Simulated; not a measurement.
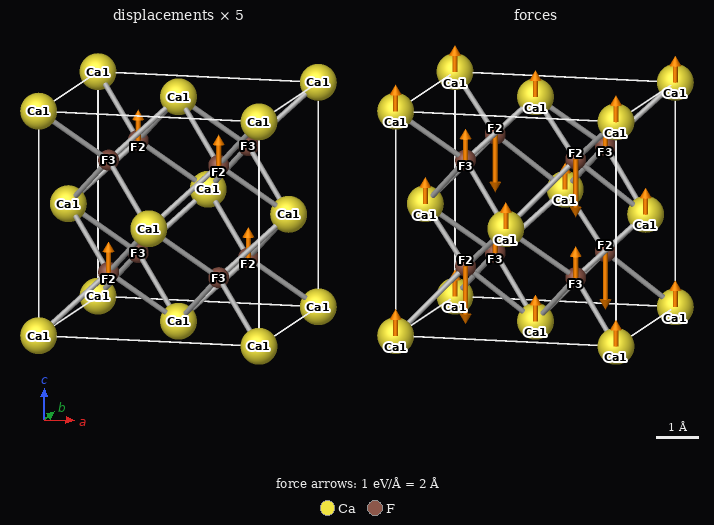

Left: a symmetric starting cell of CaF₂, with orange arrows for the displacements applied to it. Right: the displaced structure with the computed forces. A ball-and-stick model of the conventional cell (4 times the calculation's cell), seen slightly off an axis. Lengths and directions refer to the drawn axes.

All numbers below come from DFT PBE, scalar-relativistic, plane waves, PAW. Set-up: plane-wave cutoff 420 eV; k-point mesh 8 × 8 × 8; occupations gaussian; smearing width 0.02 eV; no spin polarisation.

> Describe the distortion and the response.

A single atom, F2, is moved by 0.15 Å along +c. No relaxation follows. The starting cell wasn't computed here and needn't be at equilibrium, so the pressure needn't be due to the change alone. The pressure is 2.8 GPa (not all of it need come from the change, since the unchanged cell can be under pressure at this level too). The principal stresses (compression positive) are 4.2 GPa along [1 −1 0], 3.1 GPa along c, 1.1 GPa along [1 1 0]. The largest force is 0.71 eV/Å, on F2, along −c. The forces mostly point back along the displacements (cosine −0.82). Some distances before and after: Ca–F 2.365 → 2.282 to 2.455 Å. The space group (tolerance 0.01 Å) goes from Fm-3m (No. 225) to Imm2 (No. 44).

The PBE single point behind this (3 atoms in its input) took 9.7 s of wall time on one thread (processor not recorded). Command: `dft run input.yaml --threads 1 --pin off --max-ram 1331MiB --backend cpu --events-out ev --progress --plain --runs-dir out`. The program was a development build.
